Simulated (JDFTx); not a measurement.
# HfOs: 7 runs along one coordinate

System: HfOs (Pm-3m, 2 atoms in the cell).
Method: Kohn-Sham DFT of a periodic cell, PBE, PseudoDojo-SR-PBE-0.5-standard, no spin polarisation (JDFTx 1.7.0 (patched build)).

The 7 runs differ only in the geometry, by an even scaling of the cell at fixed fractional positions. The structure derives from an entry of the Crystallography Open Database.

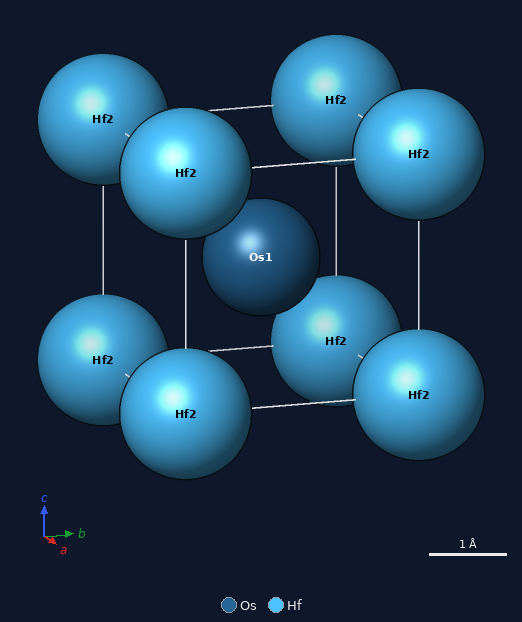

Figure 1. The structure of run 4 (spheres-only view of the cell of the calculation, seen slightly off an axis; atoms are numbered from 1 in the order of the input).

## Input of run 4
```
lattice \
    6.1208229177     0.0000000000     0.0000000000 \
    0.0000000000     6.1208229177     0.0000000000 \
    0.0000000000     0.0000000000     6.1208229177
coords-type Lattice
ion Os     0.5000000000     0.5000000000     0.5000000000 1
ion Hf     0.0000000000     0.0000000000     0.0000000000 1

ion-species pseudo/Os.upf
ion-species pseudo/Hf.upf
elec-cutoff 37 296
elec-ex-corr gga-PBE
kpoint-folding 8 8 8
elec-smearing Fermi 0.0018374661
elec-n-bands 21
electronic-SCF nIterations 100 energyDiffThreshold 1e-09
electronic-minimize nIterations 30 energyDiffThreshold 1e-7
forces-output-coords Cartesian

dump-name run.$VAR
dump End Ecomponents EigStats BandEigs Kpoints Forces Stress ElecDensity Dtot KEdensity
```

Command:
```bash
jdftx -c 1 -i HfOs.in -o HfOs.out
```

Lattice vectors (Å) and fractional positions of run 4:
```
   3.239000    0.000000    0.000000
   0.000000    3.239000    0.000000
   0.000000    0.000000    3.239000
Os  0.500000  0.500000  0.500000
Hf  0.000000  0.000000  0.000000
```

Run 5 differs from it as follows:
```diff
-    6.1208229177     0.0000000000     0.0000000000 \
-    0.0000000000     6.1208229177     0.0000000000 \
-    0.0000000000     0.0000000000     6.1208229177
+    6.1613593502     0.0000000000     0.0000000000 \
+    0.0000000000     6.1613593502     0.0000000000 \
+    0.0000000000     0.0000000000     6.1613593502
```

## Results, with one run withheld

| run | volume per atom (Å³) | free energy per atom, from the lowest run given (meV) | pressure (GPa) |
| --- | --- | --- | --- |
| 1 | 15.971 | 78.76 | 21.16 |
| 2 | 16.311 | 40.44 | 15.04 |
| 3 | 16.651 | 14.55 | 9.43 |
| 4 | 16.990 | 0.00 | 4.34 |
| 5 | 17.330 | ? | ? |
| 6 | 17.670 | 0.71 | −4.39 |
| 7 | 18.010 | 14.01 | −8.13 |

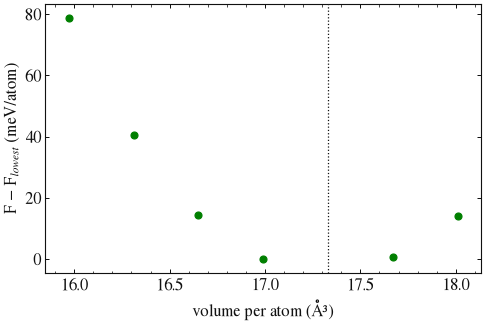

Figure 2. Free energy per atom of the runs given; the dotted line marks run 5.

What should run 5 give?

A cubic polynomial in V^(−2/3) (the Birch–Murnaghan form), fitted to the 6 runs given, misses them by at most 0.04 meV per atom. With x = V^(−2/3) − 0.15180 Å⁻², it reads F = 2.5775 + 5786.6 x + 1.2183e+06 x² + 1.677e+05 x³ (meV per atom). At run 5 it gives −4.28 meV per atom, and the run itself gives −4.28. The slope of the fit gives a pressure −dF/dV of −0.22 GPa there, and the run prints −0.24 GPa. The fit has its minimum at 17.313 Å³ per atom, where V d²F/dV² gives 224 GPa: the bulk modulus at this level, since symmetry fixes the shape and the positions.

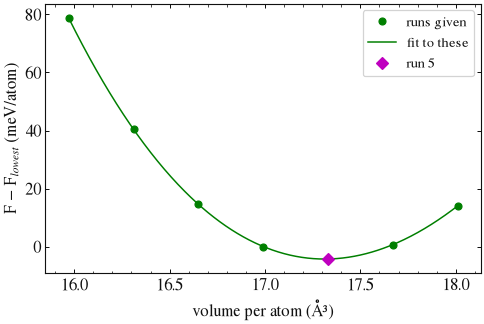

Figure 3. The fit and the withheld run.

## Some lines of the output (run 5)
```
[...]
unit cell volume = 233.9
     Etot =     -142.7861866358268799
        F =     -142.7862792375340462
	HOMO-LUMO gap: +0.008823
	Optical gap  : +0.019902 at state 13 ( [ +0.000000 +0.375000 +0.500000 ] spin 0 )
```

Notes: Spin–orbit coupling is left out, which matters for Hf and Os.

Time and hardware: 7 timed runs behind this (PBE equation of state; inputs of 2 atoms) needed 78 to 93 s of wall time each (median 88 s), on one thread of Arm Neoverse V2. The hosts were shared, so the times are rough.
